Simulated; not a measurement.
Single-point calculation of NbP

- system: NbP (I4₁md, 4 atoms in the cell)
- method: DFT, PBE, plane waves, norm-conserving potentials, Ueff = 5 eV on Nb d, no spin polarisation

The structure derives from a Materials Project entry.

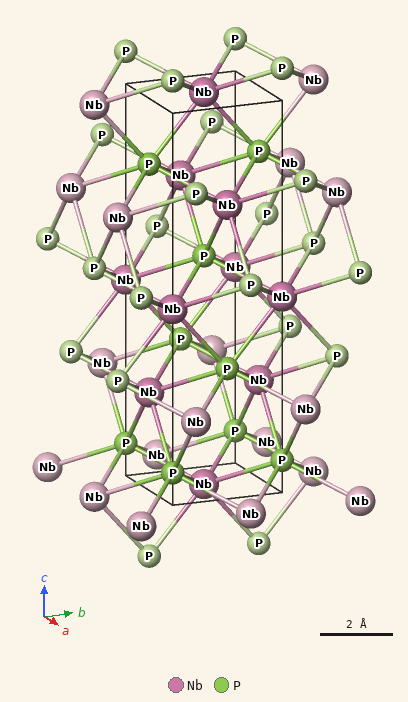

Figure 1. The structure (ball-and-stick view of the cell 2 times as large as that of the calculation, set on its symmetry axes, seen slightly off an axis; neighbours outside the cell are drawn fainter). An atom can appear more than once, as a periodic image. Near neighbours in the periodic cell (some may lie outside the picture): Nb has 6 P at 2.54 to 2.55 Å; P has 6 Nb at 2.54 to 2.55 Å.

Summary

```csv
quantity,value
outcome,converged
space group (tolerance 0.01 Å),I4₁md (109)
electrons treated,36
free energy,−3757.6175 eV
Fermi energy,15.323 eV
pressure,2.37 GPa
largest force (length of the vector),0.023 eV/Å
hardware,"4 threads of Arm Neoverse V1, 24 GiB of memory available, shared host"
wall time,32 s (CPU time 2.1 min)
peak memory,1.1 GiB
```

Settings noted for this run: hamiltonian.hubbard = {"sites": [{"species": "Nb", "l": "d", "u_eff": 5.0}], "double_counting": "fll"}, hamiltonian.pseudopotentials = {"kind": "nc", "accuracy": "standard"}, basis.ecutwfc = "700 eV". The program warns: the cutoff is below the recommended one.

Input
```yaml
crystal:
  lattice:
    - [-1.6731146522, 1.6731146522, 5.717413033]
    - [1.6731146522, -1.6731146522, 5.717413033]
    - [1.6731146522, 1.6731146522, -5.717413033]
  atoms:
    - { symbol: Nb, position: [0.5000094769, 0.5000094769, 0.0] }
    - { symbol: Nb, position: [0.2500094769, 0.7500094769, 0.5] }
    - { symbol: P, position: [0.0826190931, 0.0826190931, 0.0] }
    - { symbol: P, position: [0.8326190931, 0.3326190931, 0.5] }
basis:
  ecutwfc: "700 eV"
  ecutrho_ratio: 4
kpoints:
  mp_grid: { grid: [14, 14, 14] }
hamiltonian:
  xc: pbe
  hubbard: { sites: [{ species: Nb, l: d, u_eff: 5.0 }], double_counting: fll }
  pseudopotentials: { kind: nc, accuracy: standard }
scf:
  occupations: { method: gaussian, width: 0.05 }
output:
  forces: true
  stress: true
  write_density: true
  write_potential: true
  elf: true
  volumetric_format: npy
```

Launch command:
```bash
dft run input.yaml --threads 4 --pin off --max-ram 7168MiB --backend cpu --events-out ev --progress --plain --runs-dir out
```

Output
```
Warning: basis.ecutwfc = 700 eV is below the records' recommended 1115.666836 eV, and the density's cutoff is lower with it unless basis.ecutrho_ratio is high enough to keep the records' density cutoff: compare with a run at a higher cutoff
Warning: basis.ecutrho_ratio = 4 (ecutrho = 2800 eV) is below the records' recommended 4462.667344 eV
basis.fft_grid_basis auto: the FFT boxes are laid along the combinations [[1, -1, 0], [0, 1, 0], [1, 0, 1]] of the cell's own vectors, 4.732, 6.188 and 3.346 Å long. The dense box has 45×54×30 points. Along the cell's own vectors, as sized, it would have 54×54×54, 2.16 times as many. Of the 8 symmetry operations that the crystal satisfies within crystal.symmetry.tolerance (time reversal apart; of a slab, those that keep its plane) the dense box along the cell's own vectors carries 8, and the one as laid loses 7 of those. basis.fft_grid_basis: typed keeps the cell's own vectors: state it where this run's energies or levels are differenced outside the engine with another run's, or held beside a run that keeps those vectors. Those combinations have planes normal to reciprocal vector 3, as the cell's own vectors have. Each planar average written beside output.write_density, output.write_potential has a row for each plane of the box: 30. The volumetric files lie along those combinations, not along the cell's own vectors: a cube or XSF file states them, and fields.json those of NumPy files.
Engine: dft, aarch64-unknown-linux-gnu
Pseudopotentials: kind: nc
Pseudopotential: Nb, nc, valence charge 13, recommended cutoff 1115.666836 eV (normal), Nb.nc.paw (PseudoDojo's, or run here from an input of PseudoDojo's; its table is named by hamiltonian.pseudopotentials.accuracy)
Pseudopotential: P, nc, valence charge 5, recommended cutoff 598.650497 eV (normal), P.nc.paw (PseudoDojo's, or run here from an input of PseudoDojo's; its table is named by hamiltonian.pseudopotentials.accuracy)
Functional definition: PBE
  parameter kappa = 0.804
  parameter beta = 0.06672455060314922
  exchange = pbe_x(kappa = kappa, mu = beta*pi^2/3)
  correlation = pbe_c(beta = beta)
Crystal: 4 atoms, lattice volume = 64.019 Å³
Basis set: ecut = 700 eV, 2697 PW (Γ), FFT grids on a1−a2, a2, a1+a3, exchange–correlation on 90×108×60 points (8 copies of the dense FFT grid, shifted against one another)
Bands: 22, of which v1, the nominal top of the filled ones, is band 18 counted from 1 (17 counted from 0)
Symmetry: 8 space group operations
Space group: I41md (ITA 109), of the structure as read, at distance tolerance 4.0e-5 Å
k-points: 244 of 2744 (time reversal used)
Non-local potential: Nb, projectors of the file, l = 0: 2, l = 1: 2, l = 2: 2
Non-local potential: P, projectors of the file, l = 0: 2, l = 1: 2, l = 2: 2
Initial density: superposition of atomic densities (chi_scale 0.1, normalization cell, long waves of neutral atoms under a Hubbard term (reshape's long-wave potential 0.00 eV rms, cloud 2.71 Å wide))
Initial wavefunctions: pseudopotential atomic-orbital guess
Functional: x = pbe(κ = 0.804, μ = 0.2195149727645171), c = pbe(β = 0.06672455060314922)
SCF iter   1: F=—  HF=-3759.292708 eV  |F-HF|=—  |Δ(HF+E_count)|=         —  Δρ=8.03e-2  dr2=6.43e0  ethr=3.10e-3  ⟨swp⟩=6.3  Hψ=27221  notcnv=0
preconditioner: auto → Kerker (q_TF=auto, 2.479 Å⁻¹)  [metal: Δε(μ)=0.030 eV  Ē_g=7.349 eV  σ=0.050 eV  W_gap=0.32  n_scr=12 (ndim 8)  ℏωp=20.8 eV  f_vac=0.000  D(μ)=0.35/eV (n_scr^D=0)]
SCF iter   2: F=—  HF=-3757.758490 eV  |F-HF|=—  |Δ(HF+E_count)|=    1.53e0  Δρ=3.63e-2  dr2=1.06e0  ethr=3.10e-3  ⟨swp⟩=3.3  Hψ=13986  notcnv=0
SCF iter   3: F=—  HF=-3757.606743 eV  |F-HF|=—  |Δ(HF+E_count)|=   1.52e-1  Δρ=1.06e-2  dr2=6.44e-2  ethr=2.96e-3  ⟨swp⟩=3.3  Hψ=9714  notcnv=0
SCF iter   4: F=—  HF=-3757.617211 eV  |F-HF|=—  |Δ(HF+E_count)|=   1.05e-2  Δρ=3.07e-3  dr2=6.66e-3  ethr=1.79e-4  ⟨swp⟩=3.0  Hψ=11408  notcnv=0
SCF iter   5: F=—  HF=-3757.616687 eV  |F-HF|=—  |Δ(HF+E_count)|=   5.24e-4  Δρ=8.32e-4  dr2=3.95e-4  ethr=1.85e-5  ⟨swp⟩=2.8  Hψ=9465  notcnv=0
SCF iter   6: F=—  HF=-3757.617088 eV  |F-HF|=—  |Δ(HF+E_count)|=   4.01e-4  Δρ=4.42e-4  dr2=5.80e-5  ethr=1.10e-6  ⟨swp⟩=2.4  Hψ=8786  notcnv=0
SCF iter   7: F=—  HF=-3757.617473 eV  |F-HF|=—  |Δ(HF+E_count)|=   3.86e-4  Δρ=1.47e-4  dr2=6.70e-6  ethr=1.61e-7  ⟨swp⟩=3.0  Hψ=11014  notcnv=0
SCF iter   8: F=—  HF=-3757.617505 eV  |F-HF|=—  |Δ(HF+E_count)|=   3.16e-5  Δρ=4.87e-5  dr2=1.31e-6  ethr=1.86e-8  ⟨swp⟩=3.1  Hψ=11144  notcnv=0
SCF iter   9: F=-3757.617507 eV  HF=-3757.617507 eV  |F-HF|=9.07e-9  |Δ(HF+E_count)|=   1.67e-6  Δρ=9.32e-6  dr2=3.24e-8  ethr=2.78e-10  ⟨swp⟩=12.6  Hψ=54006  notcnv=0
SCF 1 converged in 9 iterations: F = -3757.617507 eV  dr2 = 3.24e-8
  Residual-converged pass: ⟨swp⟩=1.0  Hψ=6353  notcnv=0  max |occ|·‖R‖ = 7.1e-9 eV (tolerance 1.0e-8 eV)  dr2=3.24e-8  dr2_onsite=1.77e-8  max |Δocc| = 2.1e-11
SCF converged after 9 iterations
Free energy (F): -3757.617507 eV
Harris-Foulkes:  -3757.617507 eV  (|F-HF|=9.07e-9)
Internal energy: -3757.617108 eV  (E = F + TS)
E sigma→0 (E₀):  -3757.617307 eV
Entropy (-TS):   -0.000399 eV (-0.100 meV/atom)
Fermi energy:    15.323249 eV
--- Per-component energies (eV) ---
  E_band       = -139.797456
  E_kinetic    = 1124.490386
  E_local      = -2140.731155  (includes V_loc(G=0)·N_el)
  E_nonlocal   = 478.976064
  E_hartree    = 529.043006
  E_xc         = -825.691593
  E_vxc        = -663.278750  (∫ρ·V_xc dr)
  E_hubbard    = 12.225329  (on-site DFT+U / exact-exchange correction)
  E_vhub       = 2.659497  (the Hubbard potential's part of the band-sum identity)
  E_ewald      = -2935.929144
  E_smearing   = -0.000399  (= −TS)
  E_closure    = 0.000000  (closes the sum)
  Σ components = -3757.617507   (vs F -3757.617507, Δ=0.00e0)
--- Forces (eV/Å), atoms counted from 1 ---
  atom   1  Nb    -0.00000000     0.00000000    -0.02301076
  atom   2  Nb    -0.00000000    -0.00000000    -0.02301076
  atom   3  P      0.00000000     0.00000000     0.02300218
  atom   4  P     -0.00000000    -0.00000000     0.02300218
  max |Σ_I F_I| component: 1.72e-5 eV/Å
--- Stress (GPa, compression-positive) ---
        2.143209      -0.000000       0.000000
       -0.000000       2.143209      -0.000000
        0.000000      -0.000000       2.825273
  P = ⅓ Tr σ = 2.3706 GPa (23.706 kbar)
--- Band table (eV; the first three rows and the last of 244) ---
  k-point 0: bands = ["-40.0834", "-40.0470", "-16.2502", "-16.0912", "-16.0912", "-15.9493", "-15.9493", "-15.8542", "2.3897", "4.8187", "8.9416", "12.1590", "13.0609", "13.0609", "13.1602", "13.4210", "13.8813", "13.8813", "16.1701", "16.9351", "17.6658", "18.4024"]
  k-point 1: bands = ["-40.0814", "-40.0455", "-16.2429", "-16.1056", "-16.0997", "-15.9638", "-15.9581", "-15.8544", "2.5292", "4.8777", "9.0222", "11.9626", "12.8981", "13.0262", "13.0372", "13.2696", "13.9209", "14.0176", "15.9701", "16.6059", "17.6834", "18.0434"]
  k-point 2: bands = ["-40.0753", "-40.0422", "-16.2250", "-16.1444", "-16.1270", "-15.9995", "-15.9888", "-15.8551", "2.9241", "5.0182", "9.2875", "11.4548", "12.2731", "12.5553", "12.6394", "13.4422", "14.2686", "14.2757", "15.6786", "15.9088", "17.6174", "17.9246"]
  k-point 243: bands = ["-40.0648", "-40.0648", "-16.0970", "-16.0970", "-16.0530", "-16.0530", "-15.9406", "-15.9406", "3.3798", "3.3798", "11.0630", "11.0630", "12.6037", "12.6037", "12.6157", "12.6157", "14.6215", "14.6215", "16.5277", "16.5277", "17.6700", "17.6700"]
Occupation matrices written to [file]
```

File rho_z.tsv
```
# z_ang	rho[e/angstrom^3]
# format = dft-planar-average/11
# lattice	-1.673114652	1.673114652	5.717413033
# lattice	1.673114652	-1.673114652	5.717413033
# lattice	1.673114652	1.673114652	-5.717413033
# sites	4
# site	41	0.000000000	0.000000000	5.717521400
# site	41	1.673114652	0.000000000	2.858814883
# site	15	0.000000000	0.000000000	0.944734959
# site	15	-0.000000000	1.673114652	3.803441476
0.000000	5.569239e-1
0.206256	5.587810e-1
0.412512	5.637707e-1
0.618768	5.695179e-1
0.825025	5.717867e-1
1.031281	5.673350e-1
1.237537	5.578457e-1
1.443793	5.499788e-1
1.650049	5.499788e-1
1.856305	5.578457e-1
2.062561	5.673350e-1
2.268818	5.717867e-1
2.475074	5.695179e-1
2.681330	5.637707e-1
2.887586	5.587810e-1
3.093842	5.569239e-1
3.300098	5.587810e-1
3.506354	5.637707e-1
3.712611	5.695179e-1
3.918867	5.717867e-1
4.125123	5.673350e-1
4.331379	5.578457e-1
4.537635	5.499788e-1
4.743891	5.499788e-1
4.950147	5.578457e-1
5.156404	5.673350e-1
5.362660	5.717867e-1
5.568916	5.695179e-1
5.775172	5.637707e-1
5.981428	5.587810e-1
```

File v_z.tsv
```
# z_ang	v_es[eV]	v_tot[eV]
# format = dft-planar-average/11
# xc	pbe
# density_cutoff_ev	2800
# datasets	Nb=:simpson_from_first_knot	P=:simpson_from_first_knot
# lattice	-1.673114652	1.673114652	5.717413033
# lattice	1.673114652	-1.673114652	5.717413033
# lattice	1.673114652	1.673114652	-5.717413033
# sites	4
# site	41	0.000000000	0.000000000	5.717521400
# site	41	1.673114652	0.000000000	2.858814883
# site	15	0.000000000	0.000000000	0.944734959
# site	15	-0.000000000	1.673114652	3.803441476
0.000000	1.165956e-1	-1.226649e1
0.206256	3.616148e-1	-1.200133e1
0.412512	1.055631e0	-1.125384e1
0.618768	2.083425e0	-1.015192e1
0.825025	3.274176e0	-8.879984e0
1.031281	4.427068e0	-7.657264e0
1.237537	5.341979e0	-6.698064e0
1.443793	5.849907e0	-6.171153e0
1.650049	5.849907e0	-6.171153e0
1.856305	5.341979e0	-6.698064e0
2.062561	4.427068e0	-7.657264e0
2.268818	3.274176e0	-8.879984e0
2.475074	2.083425e0	-1.015192e1
2.681330	1.055631e0	-1.125384e1
2.887586	3.616148e-1	-1.200133e1
3.093842	1.165956e-1	-1.226649e1
3.300098	3.616148e-1	-1.200133e1
3.506354	1.055631e0	-1.125384e1
3.712611	2.083425e0	-1.015192e1
3.918867	3.274176e0	-8.879984e0
4.125123	4.427068e0	-7.657264e0
4.331379	5.341979e0	-6.698064e0
4.537635	5.849907e0	-6.171153e0
4.743891	5.849907e0	-6.171153e0
4.950147	5.341979e0	-6.698064e0
5.156404	4.427068e0	-7.657264e0
5.362660	3.274176e0	-8.879984e0
5.568916	2.083425e0	-1.015192e1
5.775172	1.055631e0	-1.125384e1
5.981428	3.616148e-1	-1.200133e1
```
